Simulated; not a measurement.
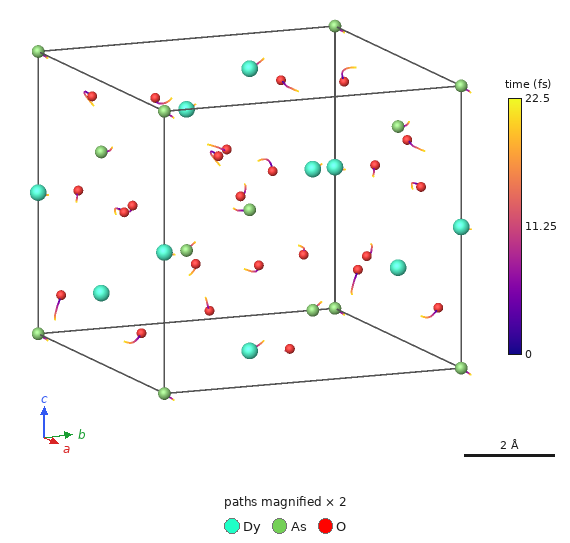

Molecular dynamics of a 24-atom cell of DyAsO4 (set up in I4_1/amd), of which 22 fs are on record. The cell was cut from the crystal with space group I4_1/amd. Lines trace each atom's path, coloured by time; spheres stand at the starting positions. The excursions are magnified 2 times. Seen slightly off an axis in the simulation cell.

Theory: DFT PBE, scalar-relativistic, plane waves, PAW. Run with plane-wave cutoff 420 eV; k-point mesh 2 × 2 × 2; Fermi-Dirac smearing 0.17 eV; spin collinear; low-accuracy preset; volume 1.05 times that of the reference crystal; Langevin thermostat (NVT); set temperature 2000 K; time step 1.5 fs; friction 0.005 per fs.

### How do the atoms move?

In the second half of the run the atoms are, in the root-mean-square, this far from where they began (common drift taken out): O 0.19 Å, As 0.14 Å, Dy 0.12 Å. The run lasts only 22 fs, too short to tell vibration from diffusion. The run was cut off by its time limit after 15 steps.

Limits of the set-up: the program's low-accuracy preset was used; 4f states are treated without a Hubbard U.

The run took 33 min on 4 threads of Intel(R) Xeon(R) 6975P-C (Granite Rapids) (shared host), peak memory 3.1 GiB.
